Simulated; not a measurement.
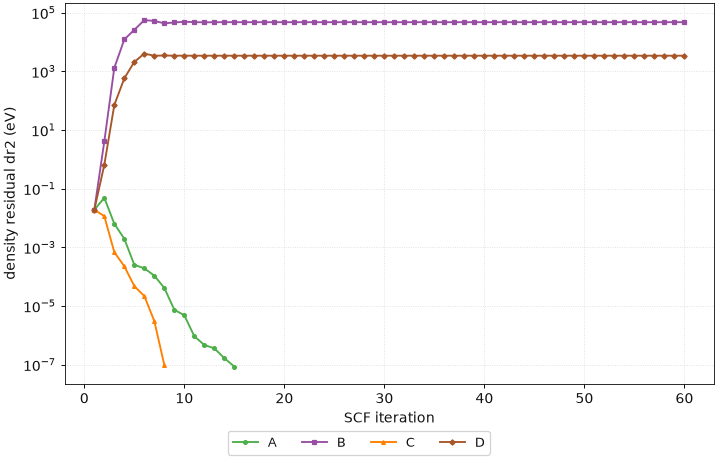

Several SCF runs on one cell, each with SCF settings of its own.
Co₃O₄ (Fd-3m, 14 atoms in the cell); DFT, PBE, PAW, plane waves, scalar-relativistic; cutoff 420 eV, 3×3×3 k-mesh, Fermi–Dirac smearing of 0.1 eV.
All start from atomic densities corrected by a trained network.
Iteration limit: 60.

A: Broyden, beta 0.1, history 3, no preconditioner
B: linear mixing, beta 0.7, no preconditioner
C: Anderson, beta 0.8, backtracking line search
D: linear mixing, beta 0.3, no preconditioner

Q: Which runs converged, and in how many iterations?

A: Run C converged in 8 iterations. Run A converged in 15 iterations. Run B stopped unconverged after 60 (the residual grew by about 6 orders of magnitude and ended in a two-step oscillation of the energy, not drawn). Run D stopped unconverged after 60 (the residual grew by about 5 orders of magnitude and ended in a two-step oscillation of the energy, not drawn).

Q: Which is quickest by iteration count?

A: Run C (Anderson, beta 0.8, backtracking line search), with 8 against 15 for the next.

The converged runs agree in energy within 1 meV per atom.

Run times: 4 timed runs behind this (inputs of 14 atoms; 2 unconverged or failed) lasted 2 s to 2.4 min of wall time each, on 2 threads of Arm Neoverse V2. Launch command: `dft run input.yaml --threads 2 --pin off --max-ram 5120MiB --backend cpu --events-out ev --progress --plain --runs-dir out`. The hosts were shared, and the program was a development build.
